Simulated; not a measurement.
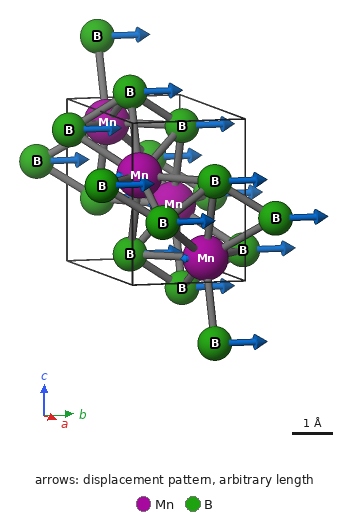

Normal modes of a crystal of MnB, at the zone centre. The optical levels lie at 232, 247, 252, 264, 265, 281, 283, 298, 327, 474, 500, 512, 526, 543, 574, 578, 608, 635 (×2), 760 (×2) cm⁻¹. One mode is drawn. The blue arrows give the relative displacements of the atoms. A ball-and-stick model of the cell of the calculation, seen slightly off an axis.

The calculation used an electronic-structure code, DFT PBE, scalar-relativistic, plane waves, PAW. (plane-wave cutoff 420 eV; k-point mesh 8 × 12 × 10; occupations gaussian; smearing width 0.2 eV; collinear spin)

The frequencies depend somewhat on the k-mesh and the smearing.

> To which level does it belong?

The level at 500 cm⁻¹. This is the B₂u mode, optical level 11 of 19, counted from below (close levels taken together), infrared-active by symmetry. The B sublattice moves against the Mn sublattice, along b; the kinetic energy is shared as B 84 %, Mn 16 %. In this calculation the crystal has no gap, so free carriers would screen its infrared response.

Run time: the PBE phonon run behind this took 30 min (wall time) on one thread of AMD EPYC 9R45 (Zen 5), with a peak memory of 2.2 GiB. The command was `dft run input.yaml --threads 1 --pin off --max-ram 2560MiB --backend cpu --events-out ev --progress --plain --runs-dir out`. The host was shared, so the time is rough. The program was a development build.
